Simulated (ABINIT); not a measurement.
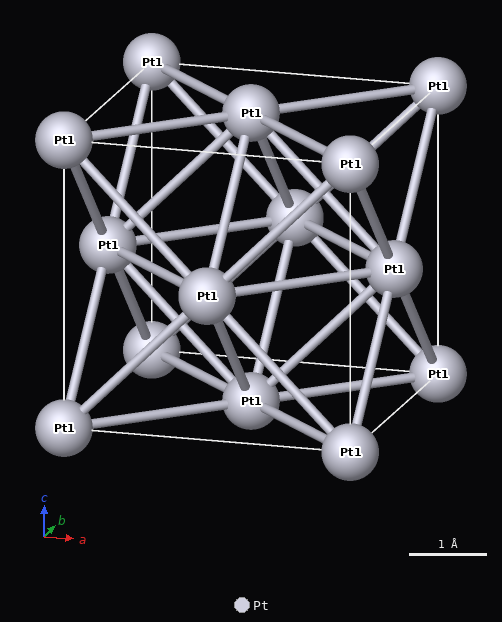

The structure as given in the input (ball-and-stick view of the cell 4 times as large as that of the calculation, set on its symmetry axes, seen slightly off an axis; atoms are numbered from 1 in the order of the input). Near neighbours in the crystal (not all of them lie inside the picture): Pt has 12 Pt at 2.77 Å.

Run report: Pt, single-point calculation

- system: Pt (1 atom in the cell)
- method: Kohn-Sham DFT of a periodic cell, PBE, JTH PAW PBE v2.0, no spin polarisation (ABINIT 10.8.3)

The structure derives from an entry of the Crystallography Open Database.

### Output
```
.Version 10.8.3 of ABINIT
 Symmetries : space group Fm -3 m (#225); Bravais cF (face-center cubic)
================================================================================
 Values of the parameters that define the memory need of the present run
     intxc =       0    ionmov =       0      iscf =      17    lmnmax =      18
     lnmax =       6     mgfft =      20  mpssoang =       3    mqgrid =    3001
     natom =       1  nloc_mem =       2    nspden =       1   nspinor =       1
    nsppol =       1      nsym =      48    n1xccc =       1    ntypat =       1
    occopt =       3   xclevel =       2
       mpw =         327          nfft =        8000          nkpt =         145
 PAW method is used; the additional fine FFT grid is defined by:
   mgfftf=        30    nfftf =     27000
================================================================================
================================================================================

--------------------------------------------------------------------------------
------------- Echo of variables that govern the present computation ------------
--------------------------------------------------------------------------------
 -outvars: echo values of preprocessed input variables --------
            acell      5.2404588053E+00  5.2404588053E+00  5.2404588053E+00 Bohr
              amu      1.95080000E+02
             ecut      1.60000000E+01 Hartree
           enunit           2
                       outvar_i_n : Printing only first  50 k-points.
              ixc          11
                       outvar_i_n : Printing only first  50 k-points.
         kptrlatt       16    0    0      0   16    0      0    0   16
          kptrlen      8.38473409E+01
            natom           1
            nband           9
            ngfft          20      20      20
          ngfftdg          30      30      30
             nkpt         145
            nstep         100
             nsym          48
           ntypat           1
                       prtocc : prtvol=0, do not print more k-points.
           occopt           3
        pawecutdg      3.20000000E+01 Hartree
         pawxcdev           0
           prtden           0
        prtebands           0
           prteig           0
            prtwf           0
            rprim      0.0000000000E+00  7.0710678120E-01  7.0710678120E-01
                       7.0710678120E-01  0.0000000000E+00  7.0710678120E-01
                       7.0710678120E-01  7.0710678120E-01  0.0000000000E+00
          spgroup         225
           tolvrs      1.00000000E-09
           tsmear      1.83747000E-03 Hartree
            typat      1
           useylm           1
                       outvars : Printing only first  50 k-points.
            znucl       78.00000

================================================================================

 chkinp: Checking input parameters for consistency.

================================================================================
== DATASET  1 ==================================================================

--- !DatasetInfo
iteration_state: {dtset: 1, }
dimensions: {natom: 1, nkpt: 145, mband: 9, nsppol: 1, nspinor: 1, nspden: 1, mpw: 327, }
cutoff_energies: {ecut:  16.0, pawecutdg:  32.0, }
electrons: {nelect:   1.00000000E+01, charge:   0.00000000E+00, occopt:   3.00000000E+00, tsmear:   1.83747000E-03, }
meta: {optdriver: 0, ionmov: 0, optcell: 0, iscf: 17, paral_kgb: 0, }
...

 Exchange-correlation functional for the present dataset will be:
  GGA: Perdew-Burke-Ernzerhof functional - ixc=11
  J.P.Perdew, K.Burke, M.Ernzerhof, PRL 77, 3865 (1996)

 Real(R)+Recip(G) space primitive vectors, cartesian coordinates (Bohr,Bohr^-1):
 R(1)=  0.0000000  3.7055640  3.7055640  G(1)= -0.1349322  0.1349322  0.1349322
 R(2)=  3.7055640  0.0000000  3.7055640  G(2)=  0.1349322 -0.1349322  0.1349322
 R(3)=  3.7055640  3.7055640  0.0000000  G(3)=  0.1349322  0.1349322 -0.1349322
 Unit cell volume ucvol=  1.0176371E+02 bohr^3
 Angles (23,13,12)=  6.00000000E+01  6.00000000E+01  6.00000000E+01 degrees

 Coarse grid specifications (used for wave-functions):

 getcut: wavevector=  0.0000  0.0000  0.0000  ngfft=  20  20  20
         ecut(hartree)=     16.000   => boxcut(ratio)=   2.11951

 Fine grid specifications (used for densities):

 getcut: wavevector=  0.0000  0.0000  0.0000  ngfft=  30  30  30
         ecut(hartree)=     32.000   => boxcut(ratio)=   2.25058

 getcut : COMMENT -
  Note that boxcut > 2.2 ; recall that boxcut=Gcut(box)/Gcut(sphere) = 2
  is sufficient for exact treatment of convolution.
  Such a large boxcut is a waste : you could raise ecut
  e.g. ecut=   40.520768 Hartrees makes boxcut=2

--- Pseudopotential description ------------------------------------------------
- pspini: atom type   1  psp file is ./Pt.GGA_PBE-JTH.xml
 Pseudopotential format is: paw10
 basis_size (lnmax)=  6 (lmn_size= 18), orbitals=   0   0   1   1   2   2
 Spheres core radius: rc_sph= 2.51621648
 Shapefunction is SIN type: shapef(r)=[sin(pi*r/rshp)/(pi*r/rshp)]**2
 Radius for shape functions =  2.25451594
 Compensation charge density is not taken into account in XC energy/potential

   3.18926860E+02                                ecore*ucvol(ha*bohr**3)
--------------------------------------------------------------------------------

================================================================================

--- !BeginCycle
iteration_state: {dtset: 1, }
solver: {iscf: 17, nstep: 100, nline: 4, wfoptalg: 10, }
tolerances: {tolvrs: 1.00E-09, }
...

     iter   Etot(hartree)      deltaE(h)  residm     nres2
 ETOT  1  -26.916767911120    -2.692E+01 4.719E-01 9.729E+00
 ETOT  2  -27.050650531291    -1.339E-01 9.352E-02 5.365E+00
 ETOT  3  -27.021458244066     2.919E-02 1.514E-02 7.143E-01
 ETOT  4  -27.021849317771    -3.911E-04 1.309E-02 3.777E-01
 ETOT  5  -27.020787381392     1.062E-03 3.402E-03 7.152E-02
 ETOT  6  -27.020902232675    -1.149E-04 1.768E-03 5.920E-02
 ETOT  7  -27.020847673519     5.456E-05 1.207E-03 3.239E-02
 ETOT  8  -27.023190748620    -2.343E-03 1.257E-03 9.259E-01
 ETOT  9  -27.021897153954     1.294E-03 3.989E-04 4.808E-01
 ETOT 10  -27.020728416786     1.169E-03 7.161E-04 1.071E-03
 ETOT 11  -27.020925641612    -1.972E-04 1.575E-04 3.180E-02
 ETOT 12  -27.020840070387     8.557E-05 6.655E-04 7.368E-05
 ETOT 13  -27.020845980460    -5.910E-06 1.173E-04 7.147E-04
 ETOT 14  -27.020846630362    -6.499E-07 5.105E-04 9.094E-04
 ETOT 15  -27.020844717500     1.913E-06 8.206E-05 1.909E-04
 ETOT 16  -27.020844322081     3.954E-07 3.476E-04 2.579E-05
 ETOT 17  -27.020845684723    -1.363E-06 5.356E-05 4.908E-04
 ETOT 18  -27.020844638387     1.046E-06 2.298E-04 1.355E-04
 ETOT 19  -27.020844805293    -1.669E-07 3.478E-05 1.497E-04
 ETOT 20  -27.020845644140    -8.388E-07 1.460E-04 4.139E-04
 ETOT 21  -27.020844303398     1.341E-06 2.125E-05 2.502E-06
 ETOT 22  -27.020844382067    -7.867E-08 8.952E-05 7.987E-07
 ETOT 23  -27.020844419183    -3.712E-08 1.283E-05 1.062E-05
 ETOT 24  -27.020844709732    -2.905E-07 5.400E-05 1.004E-04
 ETOT 25  -27.020844678089     3.164E-08 8.009E-06 1.034E-04
 ETOT 26  -27.020844618642     5.945E-08 3.254E-05 8.418E-05
 ETOT 27  -27.020844463008     1.556E-07 7.613E-06 3.444E-05
 ETOT 28  -27.020844425307     3.770E-08 1.952E-05 1.761E-05
 ETOT 29  -27.020844375874     4.943E-08 7.172E-06 1.735E-06
 ETOT 30  -27.020844380492    -4.618E-09 1.556E-05 3.265E-08
 ETOT 31  -27.020844380876    -3.844E-10 6.695E-06 2.226E-08
 ETOT 32  -27.020844380840     3.630E-11 1.475E-05 8.052E-09
 ETOT 33  -27.020844380884    -4.372E-11 6.192E-06 1.470E-08
 ETOT 34  -27.020844380870     1.402E-11 1.396E-05 1.021E-08
 ETOT 35  -27.020844380855     1.445E-11 5.677E-06 4.905E-09
 ETOT 36  -27.020844380846     9.642E-12 1.318E-05 6.138E-10

 At SCF step   36       nres2   =  6.14E-10 < tolvrs=  1.00E-09 =>converged.

 Cartesian components of stress tensor (hartree/bohr^3)
  sigma(1 1)= -3.70291106E-04  sigma(3 2)=  0.00000000E+00
  sigma(2 2)= -3.70291106E-04  sigma(3 1)=  0.00000000E+00
  sigma(3 3)= -3.70291106E-04  sigma(2 1)=  0.00000000E+00

--- !ResultsGS
iteration_state: {dtset: 1, }
comment   : Summary of ground state results
lattice_vectors:
- [  0.0000000,   3.7055640,   3.7055640, ]
- [  3.7055640,   0.0000000,   3.7055640, ]
- [  3.7055640,   3.7055640,   0.0000000, ]
lattice_lengths: [   5.24046,    5.24046,    5.24046, ]
lattice_angles: [ 60.000,  60.000,  60.000, ] # degrees, (23, 13, 12)
lattice_volume:   1.0176371E+02
convergence: {deltae:  9.642E-12, res2:  6.138E-10, residm:  1.318E-05, diffor: null, }
etotal    :  -2.70208444E+01
entropy   :   0.00000000E+00
fermie    :   3.41352446E-01
cartesian_stress_tensor: # hartree/bohr^3
- [ -3.70291106E-04,   0.00000000E+00,   0.00000000E+00, ]
- [  0.00000000E+00,  -3.70291106E-04,   0.00000000E+00, ]
- [  0.00000000E+00,   0.00000000E+00,  -3.70291106E-04, ]
pressure_GPa:   1.0894E+01
xred      :
- [  0.0000E+00,   0.0000E+00,   0.0000E+00, Pt]
cartesian_forces: # hartree/bohr
- [ -0.00000000E+00,  -0.00000000E+00,  -0.00000000E+00, ]
force_length_stats: {min:   0.00000000E+00, max:   0.00000000E+00, mean:   0.00000000E+00, }
...

 Integrated electronic density in atomic spheres:
 ------------------------------------------------
 Atom  Sphere_radius  Integrated_density
    1        2.51622          8.64693699

================================================================================

 ----iterations are completed or convergence reached----

 Mean square residual over all n,k,spin=   13.644E-09; max=  13.179E-06
 reduced coordinates (array xred) for    1 atoms
       0.000000000000      0.000000000000      0.000000000000
 rms dE/dt=  0.0000E+00; max dE/dt=  0.0000E+00; dE/dt below (all hartree)
    1       0.000000000000      0.000000000000      0.000000000000

 cartesian coordinates (angstrom) at end:
    1      0.00000000000000     0.00000000000000     0.00000000000000

 cartesian forces (hartree/bohr) at end:
    1     -0.00000000000000    -0.00000000000000    -0.00000000000000
 frms,max,avg= 0.0000000E+00 0.0000000E+00   0.000E+00  0.000E+00  0.000E+00 h/b

 cartesian forces (eV/Angstrom) at end:
    1     -0.00000000000000    -0.00000000000000    -0.00000000000000
 frms,max,avg= 0.0000000E+00 0.0000000E+00   0.000E+00  0.000E+00  0.000E+00 e/A
 length scales=  5.240458805300  5.240458805300  5.240458805300 bohr
              =  2.773131372559  2.773131372559  2.773131372559 angstroms
 Fermi (or HOMO) energy (hartree) =   0.34135   Average Vxc (hartree)=  -0.45751
 Eigenvalues (hartree) for nkpt= 145  k points:
 kpt#   1, nband=  9, wtk=  0.00024, kpt=  0.0000  0.0000  0.0000 (reduced coord)
  -0.03349    0.20277    0.20277    0.20277    0.28189    0.28189    0.90912    1.09038
   1.09038
      occupation numbers for kpt#   1
   2.00000    2.00000    2.00000    2.00000    2.00000    2.00000    0.00000    0.00000
   0.00000
 prteigrs : prtvol=0 or 1, do not print more k-points.

 Fermi (or HOMO) energy (eV) =   9.28867   Average Vxc (eV)= -12.44936
 Eigenvalues (   eV  ) for nkpt= 145  k points:
 kpt#   1, nband=  9, wtk=  0.00024, kpt=  0.0000  0.0000  0.0000 (reduced coord)
  -0.91138    5.51756    5.51756    5.51756    7.67073    7.67073   24.73853   29.67066
  29.67066
 prteigrs : prtvol=0 or 1, do not print more k-points.

--- !EnergyTerms
iteration_state     : {dtset: 1, }
comment             : Components of total free energy in Hartree
kinetic             :  8.22996108186223E+00
hartree             :  2.02922477012815E+00
xc                  : -2.91951624681785E+00
Ewald energy        : -3.09322826855389E+01
psp_core            :  3.13399399723342E+00
local_psp           : -8.96987993307101E+00
PAW spherical_terms :  2.40830599962523E+00
internal            : -2.70201930165787E+01
'-kT*entropy'       : -6.31739521703356E-04
total_energy        : -2.70208247561004E+01
total_energy_eV     : -7.35274099123213E+02
...

--- !EnergyTermsDC
iteration_state     : {dtset: 1, }
comment             : '"Double-counting" decomposition of free energy'
band_energy         :  2.08609482487240E+00
Ewald energy        : -3.09322826855389E+01
psp_core            :  3.13399399723342E+00
xc_dc               : -1.55623264366148E+00
PAW spherical_terms :  2.48213865770690E-01
internal            : -2.70202126413238E+01
'-kT*entropy'       : -6.31739521703356E-04
total_energy_dc     : -2.70208443808455E+01
total_energy_dc_eV  : -7.35274633139733E+02
...

--- !EnergyTermsWithPAWCore
iteration_state     : {dtset: 1, }
comment             : 'Components of total free energy, including PAW core contributions'
Total energy        : -1.84137385650114E+04
Total energy DC     : -1.84137385846361E+04
Total energy (eV)   : -5.01063352325040E+05
Total energy DC (eV): -5.01063352859057E+05
...

 Cartesian components of stress tensor (hartree/bohr^3)
  sigma(1 1)= -3.70291106E-04  sigma(3 2)=  0.00000000E+00
  sigma(2 2)= -3.70291106E-04  sigma(3 1)=  0.00000000E+00
  sigma(3 3)= -3.70291106E-04  sigma(2 1)=  0.00000000E+00

-Cartesian components of stress tensor (GPa)         [Pressure=  1.0894E+01 GPa]
- sigma(1 1)= -1.08943405E+01  sigma(3 2)=  0.00000000E+00
- sigma(2 2)= -1.08943405E+01  sigma(3 1)=  0.00000000E+00
- sigma(3 3)= -1.08943405E+01  sigma(2 1)=  0.00000000E+00

== END DATASET(S) ==============================================================
================================================================================

 -outvars: echo values of variables after computation  --------
            acell      5.2404588053E+00  5.2404588053E+00  5.2404588053E+00 Bohr
           etotal     -2.7020844381E+01
            fcart     -0.0000000000E+00 -0.0000000000E+00 -0.0000000000E+00
            rprim      0.0000000000E+00  7.0710678120E-01  7.0710678120E-01
                       7.0710678120E-01  0.0000000000E+00  7.0710678120E-01
                       7.0710678120E-01  7.0710678120E-01  0.0000000000E+00
           strten     -3.7029110579E-04 -3.7029110579E-04 -3.7029110579E-04
                       0.0000000000E+00  0.0000000000E+00  0.0000000000E+00
 Calculation completed.
```

The run was set up as follows.

### Input file
```
# Pseudopotentials
pp_dirpath "./"
pseudos "Pt.GGA_PBE-JTH.xml"

# Structure
acell 5.2404588053 5.2404588053 5.2404588053
rprim
     0.0000000000     0.7071067812     0.7071067812
     0.7071067812     0.0000000000     0.7071067812
     0.7071067812     0.7071067812     0.0000000000
ntypat 1
znucl 78
natom 1
typat 1
xred
     0.0000000000     0.0000000000     0.0000000000

# Plane-wave basis
ecut 16.0
pawecutdg 32.0

# k points
kptopt 1
ngkpt 16 16 16
nshiftk 1
shiftk 0.0 0.0 0.0

# Exchange and correlation
ixc 11

# Bands and occupations
nband 9
occopt 3
tsmear 0.00183747

# SCF cycle
nstep 100
tolvrs 1.0e-9

# Output
iomode 3
prtwf 0
prtden 0
prteig 0
prtebands 0
enunit 2
```

Run as:
```bash
abinit run.abi > log 2>&1
```

### Results in brief

| quantity | value |
| --- | --- |
| outcome | converged |
| space group (tolerance 0.01 Å) | Fm-3m (225) |
| electrons treated | 10 |
| free energy | −735.2746 eV |
| Fermi energy | 9.289 eV |
| gap on the k-point mesh | none (metallic) |
| pressure | 10.89 GPa |
| largest force (length of the vector) | under 0.001 eV/Å |
| hardware | 1 thread of Arm Neoverse V1, 24 GiB of memory available, shared host |
| wall time | 35 s |
| peak memory | 0.1 GiB |

Spin–orbit coupling is left out, which matters for Pt. The cell is under a pressure of 10.9 GPa at this level, so it is not at its equilibrium volume.
